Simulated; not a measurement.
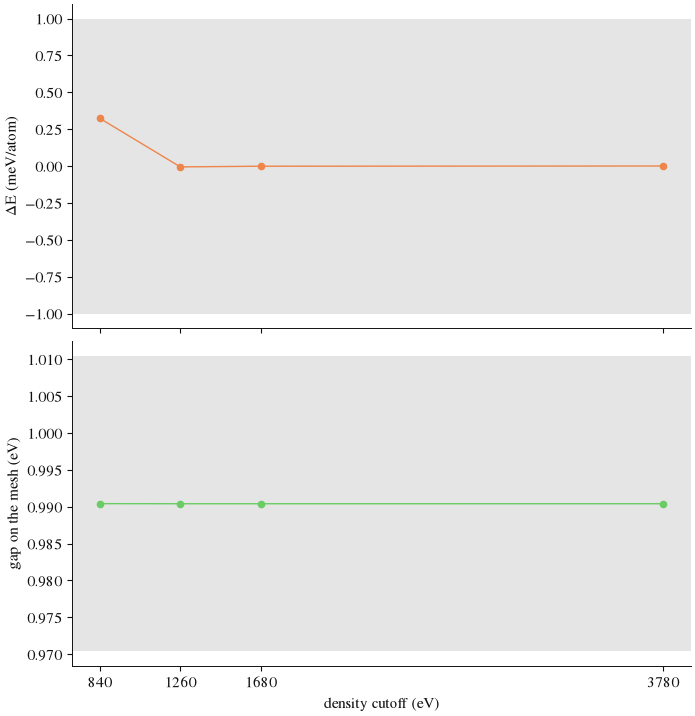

Scan of the density cutoff.
The run: Al2Te5 (C2/m, 7 atoms in the cell), by DFT PBE, scalar-relativistic, plane waves, PAW; cutoff 420 eV, 8×8×4 k-mesh, Gaussian smearing of 0.02 eV.
ΔE is the free energy less its value at the largest setting, 3780 eV.
Dashed lines or grey bands mark the tolerance: 1 meV/atom and 0.02 eV.
The atoms sit off their equilibrium sites.

Question: From which setting is the free energy converged to 1 meV/atom?

Answer: The free energy is within 1 meV/atom of the largest setting's value at every setting shown, 840 eV included. The largest deviation is 0.3 meV/atom.

Question: And the gap on the mesh, to 0.02 eV?

Answer: The gap on the mesh is within 0.02 eV of the largest setting's value at every setting shown, 840 eV included. The largest deviation is 1e-05 eV.

Cost: 4 timed runs behind this (PBE single point; inputs of 7 atoms) took 54 to 79 s of wall time each, on 2 threads (processor not recorded). The program was a development build.
